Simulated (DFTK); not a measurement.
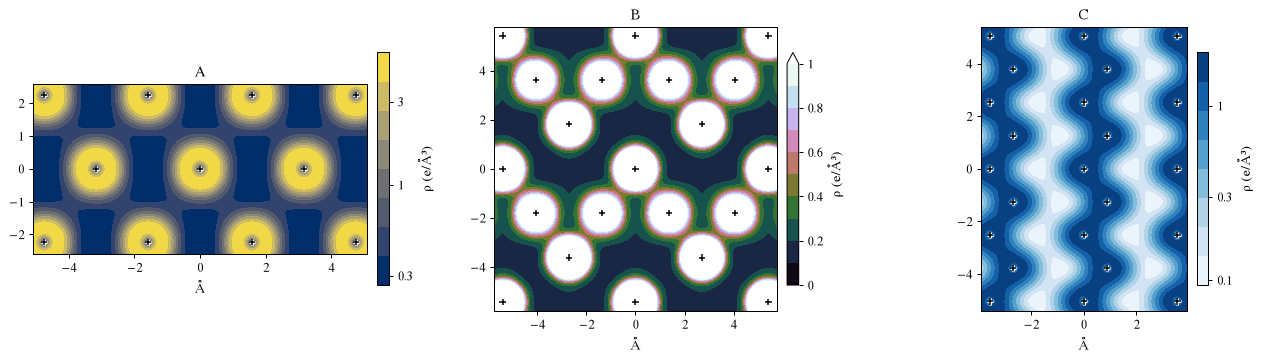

The valence pseudo-density of 3 systems, each on a plane through atoms (crosses mark nuclei in the plane).

Level of theory: DFTK, Kohn-Sham DFT of a periodic cell, PBEsol, dojo.nc.sr.PBEsol.v0_4_1.standard.upf.

System 1: W, the (011̄) plane of the conventional cell. Space group Im-3m; computed pressure about −3 GPa in this cell.

System 2: HfN, the (110) plane of the conventional cell. Space group P6₃/mmc; a cell that goes back to a database of computed crystals (as listed there, or changed since), not necessarily the ambient phase; computed pressure about −3 GPa in this cell.

```yaml
crystal:
  lattice:
    - [3.13391, 0.00000, 0.00000]
    - [-1.56695, 2.71404, 0.00000]
    - [0.00000, 0.00000, 5.41677]
  atoms:
    - { symbol: Hf, position: [0.33333, 0.66667, 0.25000] }
    - { symbol: Hf, position: [0.66667, 0.33333, 0.75000] }
    - { symbol: N, position: [0.00000, 0.00000, 0.50000] }
    - { symbol: N, position: [0.00000, 0.00000, 0.00000] }
```

System 3: C, the (011) plane of the conventional cell. Space group Fd-3m; computed pressure about −3 GPa in this cell.

```
C
1.0
     3.56674    0.00000    0.00000
     0.00000    3.56674    0.00000
     0.00000    0.00000    3.56674
C
8
Direct
  0.25000 0.25000 0.25000
  0.75000 0.75000 0.25000
  0.75000 0.25000 0.75000
  0.25000 0.75000 0.75000
  0.00000 0.00000 0.00000
  0.50000 0.50000 0.00000
  0.50000 0.00000 0.50000
  0.00000 0.50000 0.50000
```

> Which map belongs to which system?

Panel A is system 1, W: the plane holds W. W–W (2.74 Å): ρ at the midpoint is about 0.42 e/Å³. Panel B is system 2, HfN: the plane holds Hf and N. Hf–N (2.26 Å): the density is about 0.48 e/Å³ at the midpoint. Panel C is system 3, C: the plane holds C. C–C (1.54 Å): ρ at the midpoint is about 1.6 e/Å³.

Run times: 3 timed runs behind this (PBEsol single point) took 56 s to 3.7 min of wall time each, on one thread of various Intel Xeon processors. Launch command: `julia --threads=1 run.jl`. The hosts were shared with other jobs, which can slow a run.
